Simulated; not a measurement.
## Mo2N: 5 runs along one coordinate

System: Mo2N (I4₁/amd, 6 atoms in the cell).
Method: DFT PBE, scalar-relativistic, plane waves, PAW, spin-polarised.

The 5 runs differ only in the geometry, by an even scaling of the cell at fixed fractional positions. The structure derives from an entry of the Crystallography Open Database.

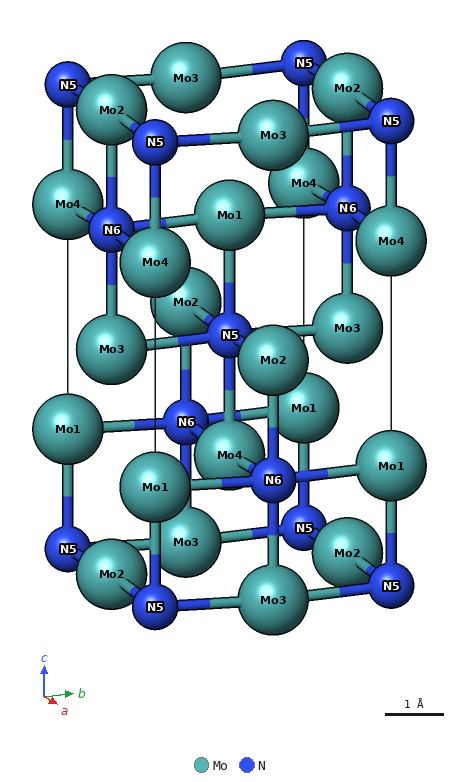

Figure 1. The structure of run 3 (ball-and-stick view of the cell 2 times as large as that of the calculation, set on its symmetry axes, seen slightly off an axis; atoms are numbered from 1 in the order of the input). An atom can appear more than once, as a periodic image.

## Input of run 3
```yaml
crystal:
  lattice:
    - [-2.1808475228, 2.1808475228, 4.1539952815]
    - [2.1808475228, -2.1808475228, 4.1539952815]
    - [2.1808475228, 2.1808475228, -4.1539952815]
  atoms:
    - { symbol: Mo, position: [0.258, 0.258, 0.0], spin: 2.5 }
    - { symbol: Mo, position: [0.008, 0.508, 0.5], spin: 2.5 }
    - { symbol: Mo, position: [0.492, 0.992, 0.5], spin: 2.5 }
    - { symbol: Mo, position: [0.742, 0.742, 0.0], spin: 2.5 }
    - { symbol: "N", position: [0.0, 0.0, 0.0] }
    - { symbol: "N", position: [0.75, 0.25, 0.5] }
basis:
  ecutwfc: 420
kpoints:
  mp_grid: { grid: [12, 12, 12] }
hamiltonian:
  xc: pbe
scf:
  occupations: { method: gaussian, width: 0.1 }
  lower_state_search: "off"
output:
  forces: true
  stress: true
  eigenvalues: true
  populations: true
magnetization:
  spin_polarized: true
```

Command:
```bash
dft run input.yaml --threads 1 --pin off --max-ram 2560MiB --backend cpu --events-out ev --progress --plain --runs-dir out
```

Lattice vectors (Å) and fractional positions of run 3:
```
  -2.180848    2.180848    4.153995
   2.180848   -2.180848    4.153995
   2.180848    2.180848   -4.153995
Mo  0.258000  0.258000 -0.000000
Mo  0.008000  0.508000  0.500000
Mo  0.492000  0.992000  0.500000
Mo  0.742000  0.742000  0.000000
N   0.000000  0.000000  0.000000
N   0.750000  0.250000  0.500000
```

Run 4 differs from it as follows:
```diff
-    - [-2.1808475228, 2.1808475228, 4.1539952815]
-    - [2.1808475228, -2.1808475228, 4.1539952815]
-    - [2.1808475228, 2.1808475228, -4.1539952815]
+    - [-2.2315829953, 2.2315829953, 4.2506342767]
+    - [2.2315829953, -2.2315829953, 4.2506342767]
+    - [2.2315829953, 2.2315829953, -4.2506342767]
```

## Results, with one run withheld

| run | volume per atom (Å³) | free energy per atom, from the lowest run given (meV) | pressure (GPa) |
| --- | --- | --- | --- |
| 1 | 11.760 | 4.44 | 10.62 |
| 2 | 12.466 | 0.00 | −7.64 |
| 3 | 13.171 | 64.43 | −20.91 |
| 4 | 14.112 | ? | ? |
| 5 | 15.288 | 504.47 | −42.09 |

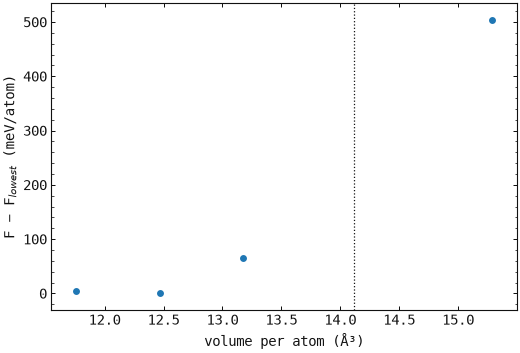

Figure 2. Free energy per atom of the runs given; the dotted line marks run 4.

What should run 4 give?

A quadratic polynomial in V^(−2/3) (the Birch–Murnaghan form), fitted to the 4 runs given, misses them by at most 0.82 meV per atom. With x = V^(−2/3) − 0.18025 Å⁻², it reads F = 51.106 − 12774 x + 7.0071e+05 x² (meV per atom). At run 4 it gives 223.06 meV per atom, and the run itself gives 225.43. The slope of the fit gives a pressure −dF/dV of −32.92 GPa there, and the run prints −33.03 GPa. The two needn't agree exactly: the fit is approximate, and the printed stress is taken on a finite basis. The fit has its minimum at 12.135 Å³ per atom, where V d²F/dV² gives 295 GPa. Cell shape and fractional positions are held, so this is the stiffness under even scaling; the relaxed bulk modulus wasn't computed. The fit misses that run by 2.37 meV per atom.

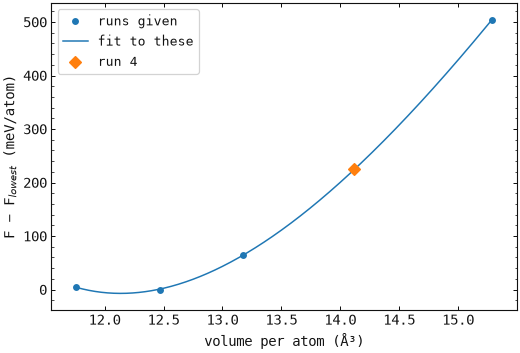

Figure 3. The fit and the withheld run.

## Output, shortened to warnings, some set-up lines, iterations and results (run 4)
```
WARN: the starting moments were not kept: the SCF closed with an absolute magnetisation of 1.5e-5 μB, where they sum to 10 μB in size (4 sites). That is at most 0.1 of that sum. Measured as dr2_m measures the in/out step, that magnetisation stands 2.1e-11 eV from none, at or under the dr2_threshold of 1.0e-7 eV: it is no larger than a step whose dr2_m would equal this threshold. The system may …
Basis set: ecut = 420 eV, 1663 PW (Γ), exchange–correlation on 72×72×72 points (8 copies of the dense FFT grid, shifted against one another)
Symmetry: 16 space group operations
k-points: 163 of 1728
Initial density: superposition of atomic densities (chi_scale 0.1, normalization cell, long waves kept (reshape's long-wave potential 0.01 eV rms))
[...]
SCF iter   1: F=—  HF=-20593.204376 eV  |F-HF|=—  |Δ(HF+E_count)|=         —  Δρ=1.35e-1 (↑1.35e-1 ↓8.11e-2)  dr2=1.43e1  dr2_m=7.11e0  M=2.703 μB ∫|m|=2.928 μB  β_m=0.30  …
SCF iter   2: F=—  HF=-20591.881169 eV  |F-HF|=—  |Δ(HF+E_count)|=    1.32e0  Δρ=9.18e-2 (↑9.18e-2 ↓5.90e-2)  dr2=4.25e0  dr2_m=3.82e0  M=2.300 μB ∫|m|=2.545 μB  β_m=0.30  …
SCF iter   3: F=—  HF=-20591.530914 eV  |F-HF|=—  |Δ(HF+E_count)|=   3.50e-1  Δρ=5.63e-2 (↑5.63e-2 ↓5.06e-2)  dr2=7.75e-1  dr2_m=2.02e0  M=2.051 μB ∫|m|=2.307 μB  β_m=0.30  …
SCF iter   4: F=—  HF=-20591.716629 eV  |F-HF|=—  |Δ(HF+E_count)|=   1.86e-1  Δρ=3.92e-2 (↑3.92e-2 ↓3.82e-2)  dr2=8.09e-2  dr2_m=1.14e0  M=1.790 μB ∫|m|=2.006 μB  β_m=0.30  …
SCF iter   5: F=—  HF=-20591.920048 eV  |F-HF|=—  |Δ(HF+E_count)|=   2.03e-1  Δρ=3.11e-2 (↑2.83e-2 ↓3.11e-2)  dr2=2.05e-2  dr2_m=6.81e-1  M=1.515 μB ∫|m|=1.712 μB  β_m=0.30  …
[... 6 lines ...]
SCF iter  12: F=—  HF=-20592.313202 eV  |F-HF|=—  |Δ(HF+E_count)|=   8.49e-6  Δρ=6.63e-5 (↑5.19e-5 ↓6.63e-5)  dr2=2.02e-6  dr2_m=2.14e-6  M=0.002 μB ∫|m|=0.004 μB  β_m=0.89  …
SCF iter  13: F=—  HF=-20592.313265 eV  |F-HF|=—  |Δ(HF+E_count)|=   6.28e-5  Δρ=9.22e-6 (↑7.76e-6 ↓9.22e-6)  dr2=1.72e-8  dr2_m=5.09e-8  M=0.000 μB ∫|m|=0.000 μB  β_m=0.95  …
SCF iter  14: F=-20592.313265 eV  HF=-20592.313265 eV  |F-HF|=3.31e-10  |Δ(HF+E_count)|=   8.26e-8  Δρ=1.17e-6 (↑1.17e-6 ↓9.65e-7)  dr2=1.01e-9  dr2_m=7.27e-10  M=-0.000 μB …
SCF iter  15: F=-20592.313265 eV  HF=-20592.313265 eV  |F-HF|=4.00e-11  |Δ(HF+E_count)|=   1.07e-9  Δρ=2.59e-7 (↑2.59e-7 ↓2.54e-7)  dr2=1.10e-10  dr2_m=3.97e-11  M=0.000 μB …
SCF 1 converged in 15 iterations: F = -20592.313265 eV  dr2 = 1.10e-10
SCF converged after 15 iterations
Magnetization: 0.0000 μB (33.0000 up, 33.0000 down)
Absolute magnetization: 0.0000 μB (∫|ρ↑−ρ↓|, with the PAW one-centre terms)
Spin contamination: 0.0000 ħ² per cell (⟨S²⟩ above its minimum at these occupations)
Per-site moments (μB) at R_I (Å): [(1.615686268622556e-6, 0.9047475057955949), (1.6156862685081764e-6, 0.904747505795595), (1.6156862687771752e-6, 0.904747505795595), (1.6156862687376613e-6, 0.904747505795595), (1.4634721064164947e-6, 0.9047475057955949), (1.4634721064856909e-6, 0.904747505795595)]
Free energy (F): -20592.313265 eV
Harris-Foulkes:  -20592.313265 eV  (|F-HF|=4.00e-11)
Internal energy: -20592.286231 eV  (E = F + TS)
E sigma→0 (E₀):  -20592.299748 eV
Entropy (-TS):   -0.027033 eV (-4.506 meV/atom)
Fermi energy:    17.277438 eV
--- Per-component energies (eV) ---
  E_band       = -379.970561
  E_kinetic    = 1997.979490
  E_local      = -3914.602201  (includes V_loc(G=0)·N_el)
  E_nonlocal   = 658.840636
  E_hartree    = 1271.400021
  E_xc         = -844.430535
  E_vxc        = -1055.939614  (∫ρ·V_xc dr)
  E_paw        = -13056.153919  (= ΣΔE_a)
  E_vpaw       = -609.049165  (= ΣTr[D̂ρ^β])
  E_aug_tail   = 0.000295  (compensation charges beyond the density's cutoff)
  E_ewald      = -6705.320017
  E_smearing   = -0.027033  (= −TS)
  E_closure    = 0.000000  (closes the sum)
  Σ components = -20592.313265   (vs F -20592.313265, Δ=0.00e0)
--- Forces (eV/Å), atoms counted from 1 ---
  atom   1  Mo     0.00000000    -0.00000000    -0.43774611
  atom   2  Mo     0.00000000    -0.00000000    -0.43774611
  atom   3  Mo    -0.00000000     0.00000000     0.43774611
  atom   4  Mo     0.00000000    -0.00000000     0.43774611
  atom   5  N      0.00000000     0.00000000     0.00000000
  atom   6  N      0.00000000     0.00000000     0.00000000
  max |Σ_I F_I| component: 5.55e-17 eV/Å
--- Stress (GPa, compression-positive) ---
      -32.897001       0.000000       0.000000
        0.000000     -32.897001       0.000000
        0.000000       0.000000     -33.301327
  P = ⅓ Tr σ = -33.0318 GPa (-330.318 kbar)
--- Löwdin populations: 6 sites ---
  site symbol       q [e]    m [muB]
     0     Mo     13.6006     0.0000
     1     Mo     13.6006     0.0000
     2     Mo     13.6006     0.0000
     3     Mo     13.6006     0.0000
     4      N      5.6353     0.0000
     5      N      5.6353     0.0000
  spilling = 0.004955 (of n_electrons = 66.000000)
```

Warnings of the run: some starting moments were not kept.

Timing: 5 timed runs behind this (PBE single point; inputs of 6 atoms) took 1.8 to 2.2 min of wall time each (median 1.9 min), on one thread of Arm Neoverse V2. The hosts were shared, so the times are rough. The program was a development build.
